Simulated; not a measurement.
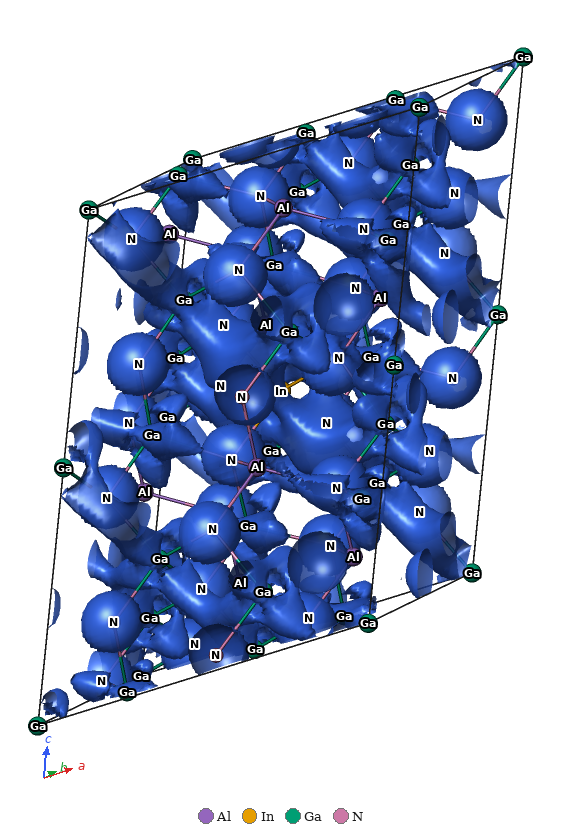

The picture shows: In on a gallium site in AlGa3N4 (64-site supercell, relaxed). Density of the Kohn–Sham states between +1.15 and +1.76 eV from the Fermi level (set midway between the highest filled and lowest empty level), scaled to one electron: blue surface at 0.002 1/Å³, in the supercell (defect at the centre) seen slightly off an axis.

Host space group Pm; k mesh 2×2×1, Gaussian smearing of 0.05 eV; spin-polarised. The host cell comes from a database of computed structures, not from a measurement. Periodic copies of the defect are only 8.2 Å apart, so its states may overlap. The defect started at one place with small seeded moments; other sites and spin states weren't tried.

All numbers below come from DFT PBE, scalar-relativistic, plane waves, PAW.

Core electrons are frozen (PAW), so the fields are smoothed inside the atomic spheres.

### Is this a localised defect state, and where does it sit?

The state is spread over much of the cell: about 15 % lies on the five atoms within 2.2 Å of the site, out of 64. Shares are sums over atomic cells sized by the Bader volumes. Projected on a minimal set of atomic orbitals, a measure other than the cells, its character is N 2s (45 %), Ga 4s (40 %) and Al 3s (10 %). The window holds 0.5 one-electron states a cell. The perfect supercell's gap on this k mesh is 2.4 eV (semilocal functionals narrow gaps, and a coarse mesh can miss the band edges).

Time and hardware: 4 timed runs behind this (inputs of 64 atoms) needed 19 s to 4.2 min of wall time each, on 8 threads of Arm Neoverse N1. Launch command: `dft run input.yaml --threads 8 --pin off --max-ram 16384MiB --backend cpu --events-out ev --progress --plain --runs-dir out`. The machines were shared, so the times are rough. The program was a development build.
